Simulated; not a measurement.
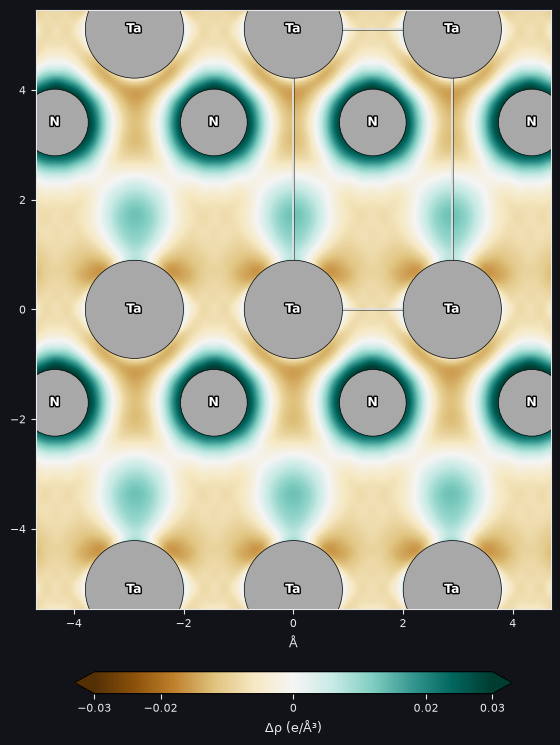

TaN. Difference of the valence pseudo-densities of two functionals at the same geometry, on the (110) plane of the calculation cell: one of PBEsol and r2SCAN less the other.

Both computed with an electronic-structure code (plane waves, PAW), on the same k-point mesh. Grey discs cover the atomic cores.

```cif
data_structure
_symmetry_space_group_name_H-M 'P 1'
_symmetry_Int_Tables_number 1
_cell_length_a 2.9502
_cell_length_b 2.9502
_cell_length_c 2.8978
_cell_angle_alpha 90.000
_cell_angle_beta 90.000
_cell_angle_gamma 120.000
_cell_volume 21.84
loop_
_atom_site_label
_atom_site_type_symbol
_atom_site_fract_x
_atom_site_fract_y
_atom_site_fract_z
_atom_site_occupancy
Ta1 Ta 0.33333 0.66667 0.50000 1
N1 N 0.00000 0.00000 0.00000 1
```

Question: Which was subtracted from which, and what does the map show?

Answer: It is r2SCAN less PBEsol. Against PBEsol, r2SCAN gives less density around Ta (−0.008 e/Å³ on average at 1.2 Å from the nucleus), more density around N (+0.019 e/Å³ on average at 0.8 Å from the nucleus) and a change of −0.009 e/Å³ at the midpoint of Ta–N and −0.007 e/Å³ at the midpoint of Ta–Ta.

Wall-clock times with 2 atoms in the input: PBEsol single point, 38 s; r2SCAN single point, 62 s. They ran on one thread of Arm Neoverse V2. The times give a sense of scale, and aren't a controlled comparison. The hosts were shared with other jobs. The program was a development build.
